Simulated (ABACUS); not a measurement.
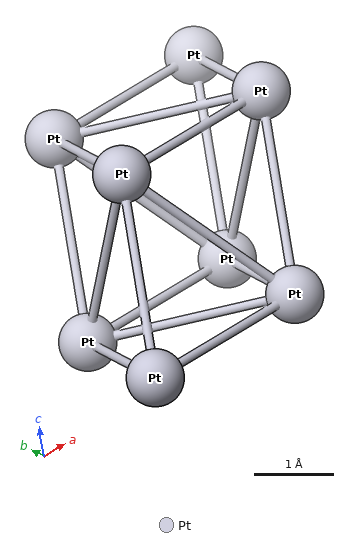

**Figure 1.** The input geometry (ball-and-stick view of the reduced cell, seen slightly off an axis). An atom can appear more than once, as a periodic image. Near neighbours in the periodic cell (some may lie outside the picture): Pt has 12 Pt at 2.75 to 2.83 Å.

**Pt: converge calculation**

System: Pt (P-1, 1 atom in the cell).
Method: Kohn-Sham DFT of a periodic cell, RPBE, unnamed-code NC PBE, no spin polarisation (ABACUS 3.10.1).

The structure derives from an entry of the Crystallography Open Database. It belongs to a series of runs on one base structure; here: smearing_sigma = 0.005.

Input file
```
INPUT_PARAMETERS
suffix              Pt
calculation         scf
basis_type          pw
pseudo_dir          ./
symmetry            1
dft_functional      GGA_X_RPBE+GGA_C_PBE
ecutwfc             84
pseudo_rcut         7
nspin               1
nbands              13
ks_solver           dav
smearing_method     gauss
smearing_sigma      0.005
scf_thr             1e-08
scf_nmax            100
mixing_type         broyden
mixing_beta         0.7
cal_force           1
cal_stress          1
kpar                4
```

File STRU
```
ATOMIC_SPECIES
Pt 195.0840 Pt.upf

LATTICE_CONSTANT
1.8897261246

LATTICE_VECTORS
-0.0123650000 1.9638120000 1.9419480000
2.0060440000 -0.0230150000 1.9525970000
1.9607070000 1.9291240000 0.0223230000

ATOMIC_POSITIONS
Direct

Pt
0.0
1
0.0042420000 -0.0117390000 0.0044490000 1 1 1
```

File KPT
```
K_POINTS
0
Gamma
8 8 8 0 0 0
```

Run as:
```bash
OMP_NUM_THREADS=1 mpirun -np 4 abacus > log
```

What the program printed
```
ABACUS v3.10.1

               Atomic-orbital Based Ab-initio Computation at UStc

 ------------------------------------------------------------------------------------

 READING GENERAL INFORMATION
                           global_out_dir = OUT.Pt/
                           global_in_card = INPUT
                               pseudo_dir = ./
                              orbital_dir =
                                    DSIZE = 4
                                    GSIZE = 1

 READING UNITCELL INFORMATION
                                    ntype = 1
                  lattice constant (Bohr) = 1.88973
              lattice constant (Angstrom) = 1

 READING ATOM TYPE 1
                               atom label = Pt
                      L=0, number of zeta = 1
                      L=1, number of zeta = 1
                      L=2, number of zeta = 1
             number of atom for this type = 1

                        TOTAL ATOM NUMBER = 1
DIRECT COORDINATES
    atom                   x                   y                   z     mag                  vx                  vy                  vz
taud_Pt1            0.0042420000        0.9882610000        0.0044490000  0.0000        0.0000000000        0.0000000000        0.0000000000

                          Volume (Bohr^3) = 101.764
                             Volume (A^3) = 15.0798

 Lattice vectors: (Cartesian coordinate: in unit of a_0)
            -0.012365            +1.96381            +1.94195
             +2.00604           -0.023015             +1.9526
             +1.96071            +1.92912           +0.022323
 Reciprocal vectors: (Cartesian coordinate: in unit of 2 pi/a_0)
            -0.249825           +0.250911           +0.259621
            +0.245521           -0.252514            +0.25692
            +0.257246           +0.259935           -0.261224
 The esolver type has been set to : ksdft_pw

                PAO radial cut off (Bohr) = 7

 Read in pseudopotential file is Pt.upf
                     pseudopotential type = NC
          exchange-correlation functional = PBE
                 nonlocal core correction = 1
                        valence electrons = 18
                                     lmax = 3
                           number of zeta = 4
                     number of projectors = 8
                           L of projector = 0
                           L of projector = 0
                           L of projector = 1
                           L of projector = 1
                           L of projector = 2
                           L of projector = 2
                           L of projector = 3
                           L of projector = 3
 XC functional updated to : GGA_X_RPBE+GGA_C_PBE
          exchange-correlation functional = GGA_X_RPBE+GGA_C_PBE
     initial pseudo atomic orbital number = 10

 SETUP THE ELECTRONS NUMBER
            electron number of element Pt = 18
      total electron number of element Pt = 18
            AUTOSET number of electrons:  = 18
                           occupied bands = 9
                                   NBANDS = 13
                                   NLOCAL = 9

%%%%%%%%%%%%%%%%%%%%%%%%%%%%%%%%%%%%%%%%%%%%%%%%%%%%%%%%%%%%%%%%%%%%%%%%%%%%%%%%%%%%%%%%%%%%%%%%%%%%%%%%%%
 Warning: the number of valence electrons in pseudopotential > 10 for Pt: [Xe] 4f14 5d9 6s1
 Pseudopotentials with additional electrons can yield (more) accurate outcomes, but may be less efficient.
 If you're confident that your chosen pseudopotential is appropriate, you can safely ignore this warning.
%%%%%%%%%%%%%%%%%%%%%%%%%%%%%%%%%%%%%%%%%%%%%%%%%%%%%%%%%%%%%%%%%%%%%%%%%%%%%%%%%%%%%%%%%%%%%%%%%%%%%%%%%%

 SETUP THE PLANE WAVE BASIS
 energy cutoff for charge/potential (unit:Ry) = 336
            fft grid for charge/potential = [ 32, 32, 32 ]
                        fft grid division = [ 1, 1, 1 ]
        big fft grid for charge/potential = [ 32, 32, 32 ]
                                     nbxx = 32768
                                     nrxx = 32768

 SETUP PLANE WAVES FOR CHARGE/POTENTIAL
                    number of plane waves = 10575
                         number of sticks = 649

 PARALLEL PW FOR CHARGE/POTENTIAL
     PROC   COLUMNS(POT)             PW
        1            649          10575
 --------------- sum -------------------
        1            649          10575
                            number of |g| = 5288
                                  max |g| = 30.3907
                                  min |g| = 0

----------- Double Check Mixing Parameters Begin ------------
mixing_type: broyden
mixing_beta: 0.7
mixing_gg0: 1
mixing_gg0_min: 0.1
mixing_ndim: 8
----------- Double Check Mixing Parameters End ------------

 LATTICE VECTORS: (CARTESIAN COORDINATE: IN UNIT OF A0)
            -0.012365            +1.96381            +1.94195
             +2.00604           -0.023015             +1.9526
             +1.96071            +1.92912           +0.022323
                       right hand lattice = 1
                                   NORM_A = 2.76186
                                   NORM_B = 2.79953
                                   NORM_C = 2.75071
                           ALPHA (DEGREE) = 59.292
                           BETA  (DEGREE) = 59.9215
                           GAMMA (DEGREE) = 61.2257

 The lattice vectors have been changed (STRU_SIMPLE.cif)

(for optimal symmetric configuration:)
                             BRAVAIS TYPE = 14
                     BRAVAIS LATTICE NAME = 14. Triclinic cell
                                    ibrav = 14
                                    IBRAV = 14
                                  BRAVAIS = TRICLINIC CELL
                       LATTICE CONSTANT A = 2.83224
                                B/A RATIO = 0.969445
                                C/A RATIO = 0.975151
                               COS(ALPHA) = 0.0113016
                                COS(BETA) = 0.499349
                               COS(GAMMA) = 0.513167
Original cell was already a primitive cell.
                        ROTATION MATRICES = 2
              PURE POINT GROUP OPERATIONS = 1
                   SPACE GROUP OPERATIONS = 2
                              POINT GROUP = C_1
                                       C2 = 0
                                       C3 = 0
                                       C4 = 0
                                       C6 = 0
                                       S1 = 0
                                       S3 = 0
                                       S4 = 0
                                       S6 = 0
               POINT GROUP IN SPACE GROUP = S_2

 SETUP K-POINTS
                                    nspin = 1
                   Input type of k points = Monkhorst-Pack(Gamma)
                                   nkstot = 512
                       right hand lattice = 1
(for reciprocal lattice: )
                             BRAVAIS TYPE = 14
                     BRAVAIS LATTICE NAME = 14. Triclinic cell
                                    ibrav = 14
                       right hand lattice = 1
(for k-lattice: )
                             BRAVAIS TYPE = 14
                     BRAVAIS LATTICE NAME = 14. Triclinic cell
                                    ibrav = 14
                       right hand lattice = 1
                        ROTATION MATRICES = 2
                               nkstot_ibz = 260
K-POINTS REDUCTION ACCORDING TO SYMMETRY
     IBZ    DIRECT_X    DIRECT_Y    DIRECT_Z  WEIGHT  ibz2bz
       1  0.00000000  0.00000000  0.00000000  0.0020       0
       2  0.12500000  0.00000000  0.00000000  0.0039       1
       3  0.25000000  0.00000000  0.00000000  0.0039       2
       4  0.37500000  0.00000000  0.00000000  0.0039       3
       5  0.50000000  0.00000000  0.00000000  0.0020       4
       6  0.00000000  0.12500000  0.00000000  0.0039       8
       7  0.12500000  0.12500000  0.00000000  0.0039       9
       8  0.25000000  0.12500000  0.00000000  0.0039      10
       9  0.37500000  0.12500000  0.00000000  0.0039      11
      10  0.50000000  0.12500000  0.00000000  0.0039      12
      11  0.37500000 -0.12500000  0.00000000  0.0039      13
      12  0.25000000 -0.12500000  0.00000000  0.0039      14
      13 -0.12500000  0.12500000  0.00000000  0.0039      15
      14  0.00000000  0.25000000  0.00000000  0.0039      16
      15  0.12500000  0.25000000  0.00000000  0.0039      17
      16  0.25000000  0.25000000  0.00000000  0.0039      18
      17  0.37500000  0.25000000  0.00000000  0.0039      19
      18  0.50000000  0.25000000  0.00000000  0.0039      20
      19  0.37500000 -0.25000000  0.00000000  0.0039      21
      20 -0.25000000  0.25000000  0.00000000  0.0039      22
      21 -0.12500000  0.25000000  0.00000000  0.0039      23
      22  0.00000000  0.37500000  0.00000000  0.0039      24
      23  0.12500000  0.37500000  0.00000000  0.0039      25
      24  0.25000000  0.37500000  0.00000000  0.0039      26
      25  0.37500000  0.37500000  0.00000000  0.0039      27
      26  0.50000000  0.37500000  0.00000000  0.0039      28
      27 -0.37500000  0.37500000  0.00000000  0.0039      29
      28 -0.25000000  0.37500000  0.00000000  0.0039      30
      29 -0.12500000  0.37500000  0.00000000  0.0039      31
      30  0.00000000  0.50000000  0.00000000  0.0020      32
[... 230 further k points ...]

                               nkstot now = 260
[... K-POINTS DIRECT COORDINATES: 260 rows ...]

           k-point number in this process = 65
       minimum distributed K point number = 65
[... stars of the k points ...]

[... K-POINTS CARTESIAN COORDINATES: 65 rows ...]

[... K-POINTS DIRECT COORDINATES: 65 rows ...]

 SETUP PLANE WAVES FOR WAVE FUNCTIONS
     energy cutoff for wavefunc (unit:Ry) = 84
              fft grid for wave functions = [ 32, 32, 32 ]
                    number of plane waves = 1773
                         number of sticks = 199

 PARALLEL PW FOR WAVE FUNCTIONS
     PROC   COLUMNS(POT)             PW
        1            199           1773
 --------------- sum -------------------
        1            199           1773

 SETUP NONLOCAL PSEUDOPOTENTIALS IN PLANE WAVE BASIS
 Pt non-local projectors:
 projector 1 L=0
 projector 2 L=0
 projector 3 L=1
 projector 4 L=1
 projector 5 L=2
 projector 6 L=2
 projector 7 L=3
 projector 8 L=3
      TOTAL NUMBER OF NONLOCAL PROJECTORS = 32

 Init Non-Local PseudoPotential table :
 Init Non-Local-Pseudopotential done.

                                     npwx = 1341

 Make real space PAO into reciprocal space.
       max mesh points in Pseudopotential = 701
     dq(describe PAO in reciprocal space) = 0.01
                                    max q = 1104

 number of pseudo atomic orbitals for Pt is 4
WARNING: norm of atomic wavefunction # 3 of atomic type Pt is 0.999881, renormalized
WARNING: norm of atomic wavefunction # 4 of atomic type Pt is 0.997427, renormalized

 -------------------------------------------
 SELF-CONSISTENT
 -------------------------------------------
                                 init_chg = atomic

 PW ALGORITHM --------------- ION=   1  ELEC=   1--------------------------------
 Notice: Threshold on eigenvalues was too large.
 hsover_error=0.18 > DRHO=0.0718953
 Origin diag ethr = 0.01
 New diag ethr = 0.000399418

 Density error is 0.073006668978
                          Error Threshold = 0.000399418177276
----------------------------------------------------------
     Energy           Rydberg                 eV
----------------------------------------------------------
 E_KohnSham     -260.9837057174      -3550.8654829115
 E_Harris       -263.6130498911      -3586.6395456777
 E_Fermi        1.8076389881         24.5941901648
----------------------------------------------------------

 PW ALGORITHM --------------- ION=   1  ELEC=   2--------------------------------

 Density error is 0.0100015941022
                          Error Threshold = 0.000405592605433
----------------------------------------------------------
     Energy           Rydberg                 eV
----------------------------------------------------------
 E_KohnSham     -261.0014017872      -3551.1062502937
 E_Harris       -260.0725039411      -3538.4679467261
 E_Fermi        1.7127392402         23.3030128550
----------------------------------------------------------

 PW ALGORITHM --------------- ION=   1  ELEC=   3--------------------------------

 Density error is 0.000301679341953
                          Error Threshold = 5.55644116788e-05
----------------------------------------------------------
     Energy           Rydberg                 eV
----------------------------------------------------------
 E_KohnSham     -261.0039148415      -3551.1404421513
 E_Harris       -261.1289375828      -3552.8414638121
 E_Fermi        1.7389736983         23.6599509686
----------------------------------------------------------

 PW ALGORITHM --------------- ION=   1  ELEC=   4--------------------------------

 Density error is 1.72491001975e-06
                          Error Threshold = 1.67599634418e-06
----------------------------------------------------------
     Energy           Rydberg                 eV
----------------------------------------------------------
 E_KohnSham     -261.0039542631      -3551.1409785091
 E_Harris       -260.9981264356      -3551.0616868484
 E_Fermi        1.7347793102         23.6028833915
----------------------------------------------------------

 PW ALGORITHM --------------- ION=   1  ELEC=   5--------------------------------

 Density error is 1.65585322079e-07
                          Error Threshold = 9.58283344303e-09
----------------------------------------------------------
     Energy           Rydberg                 eV
----------------------------------------------------------
 E_KohnSham     -261.0039554341      -3551.1409944416
 E_Harris       -261.0031245660      -3551.1296899019
 E_Fermi        1.7349909469         23.6057628564
----------------------------------------------------------

 PW ALGORITHM --------------- ION=   1  ELEC=   6--------------------------------

 Density error is 1.64390596504e-08
                          Error Threshold = 9.19918455995e-10
----------------------------------------------------------
     Energy           Rydberg                 eV
----------------------------------------------------------
 E_KohnSham     -261.0039554522      -3551.1409946882
 E_Harris       -261.0047711738      -3551.1520931494
 E_Fermi        1.7350468898         23.6065239982
----------------------------------------------------------

 PW ALGORITHM --------------- ION=   1  ELEC=   7--------------------------------

 Density error is 4.19614084534e-11
                          Error Threshold = 9.13281091691e-11
----------------------------------------------------------
     Energy           Rydberg                 eV
----------------------------------------------------------
 E_KohnSham     -261.0039554542      -3551.1409947149
 E_KS(sigma->0) -261.0038195163      -3551.1391451851
 E_Harris       -261.0039076856      -3551.1403447903
 E_band         -9.0949880363        -123.7436605356
 E_one_elec     -50.9562897584       -693.2958896533
 E_Hartree      37.9803174527        516.7487292060
 E_xc           -47.6114597465       -647.7871426506
 E_Ewald        -200.4162515262      -2726.8029925574
 E_entropy(-TS) -0.0002718758        -0.0036990597
 E_descf        0.0000000000         0.0000000000
 E_exx          0.0000000000         0.0000000000
 E_Fermi        1.7350183320         23.6061354494
----------------------------------------------------------

 charge density convergence is achieved
 final etot is -3551.1409947 eV
 EFERMI = 23.606135449 eV

 STATE ENERGY(eV) AND OCCUPATIONS    NSPIN == 1
 1/65 kpoint (Cartesian) = 0.0000 0.0000 0.0000 (1333 pws)
       1       -74.9142     0.00390625
       2       -28.8636     0.00390625
       3       -28.8410     0.00390625
       4       -28.8334     0.00390625
       5        13.4812     0.00390625
       6        19.5877     0.00390625
       7        19.9071     0.00390625
       8        20.0932     0.00390625
       9        21.8673     0.00390625
      10        22.2028     0.00390625
      11        38.2884        0.00000
      12        42.5736        0.00000
      13        43.3967        0.00000

 2/65 kpoint (Cartesian) = -0.031228 0.031364 0.032453 (1325 pws)
       1       -74.9095     0.00781250
       2       -28.9117     0.00781250
       3       -28.8714     0.00781250
       4       -28.8438     0.00781250
       5        14.0840     0.00781250
       6        19.5220     0.00781250
       7        19.9580     0.00781250
       8        20.2870     0.00781250
       9        21.8078     0.00781250
      10        22.0930     0.00781250
      11        39.1341        0.00000
      12        40.6716        0.00000
      13        43.9394        0.00000

 3/65 kpoint (Cartesian) = -0.062456 0.062728 0.064905 (1331 pws)
       1       -74.8981     0.00781250
       2       -29.0770     0.00781250
       3       -28.9003     0.00781250
       4       -28.8617     0.00781250
       5        15.4910     0.00781250
       6        19.4991     0.00781250
       7        20.0210     0.00781250
       8        20.4453     0.00781250
       9        22.1935     0.00781250
      10        22.2847     0.00781250
      11        36.8426        0.00000
      12        39.9695        0.00000
      13        46.0695        0.00000

 4/65 kpoint (Cartesian) = -0.093684 0.094091 0.097358 (1328 pws)
       1       -74.8868     0.00781250
       2       -29.2404     0.00781250
       3       -28.9281     0.00781250
       4       -28.8794     0.00781250
       5        16.2703     0.00781250
       6        19.7550     0.00781250
       7        20.1801     0.00781250
       8        21.1599     0.00781250
       9        23.0452     0.00781250
      10        23.2695     0.00781250
      11        32.3373        0.00000
      12        38.6027        0.00000
      13        43.9174        0.00000

 5/65 kpoint (Cartesian) = -0.12491 0.12546 0.12981 (1332 pws)
       1       -74.8821     0.00390625
       2       -29.3073     0.00390625
       3       -28.9396     0.00390625
       4       -28.8867     0.00390625
       5        16.3205     0.00390625
       6        19.6062     0.00390625
       7        20.0319     0.00390625
       8        23.1454     0.00390625
       9        23.4982     0.00385762
      10        23.8300    6.34545e-09
      11        29.4320        0.00000
      12        37.9359        0.00000
      13        42.5396        0.00000

 6/65 kpoint (Cartesian) = 0.030690 -0.031564 0.032115 (1330 pws)
       1       -74.9097     0.00781250
       2       -28.9031     0.00781250
       3       -28.8741     0.00781250
       4       -28.8462     0.00781250
       5        14.0715     0.00781250
       6        19.4676     0.00781250
       7        20.0652     0.00781250
       8        20.2050     0.00781250
       9        21.8361     0.00781250
      10        22.1127     0.00781250
      11        39.0761        0.00000
      12        40.5393        0.00000
      13        44.3010        0.00000

[... levels at 59 further k points ...]

------------------------------------------------------------------------------------------
 TOTAL-FORCE (eV/Angstrom)
------------------------------------------------------------------------------------------
                       Pt1         0.0000000000         0.0000000000         0.0000000000
------------------------------------------------------------------------------------------

----------------------------------------------------------------
 TOTAL-STRESS (KBAR)
----------------------------------------------------------------
       118.1309910422        26.8782602298       -20.5765489606
        26.8782602297       146.7008796236        -8.4449451260
       -20.5765489606        -8.4449451260       153.8003562287
----------------------------------------------------------------
 TOTAL-PRESSURE: 139.544076 KBAR

 --------------------------------------------
 !FINAL_ETOT_IS -3551.1409947148995343 eV
 --------------------------------------------
```

Key numbers

```tsv
quantity	value
outcome	converged
space group (tolerance 0.01 Å)	P-1 (2)
electrons treated	18
free energy	−3551.1410 eV
Fermi energy	23.606 eV
gap on the k-point mesh	none (metallic)
pressure	13.95 GPa
largest force (length of the vector)	under 0.001 eV/Å
hardware	4 threads of Intel Xeon @ 2.50GHz (Skylake/Cascade Lake), 96 GiB of memory available, shared host
wall time	21 s (CPU time 84 s)
peak memory	0.32 GiB
```

Notes

Spin–orbit coupling is left out, which matters for Pt. The cell is under a pressure of 14.0 GPa at this level, so it is not at its volume of zero pressure.
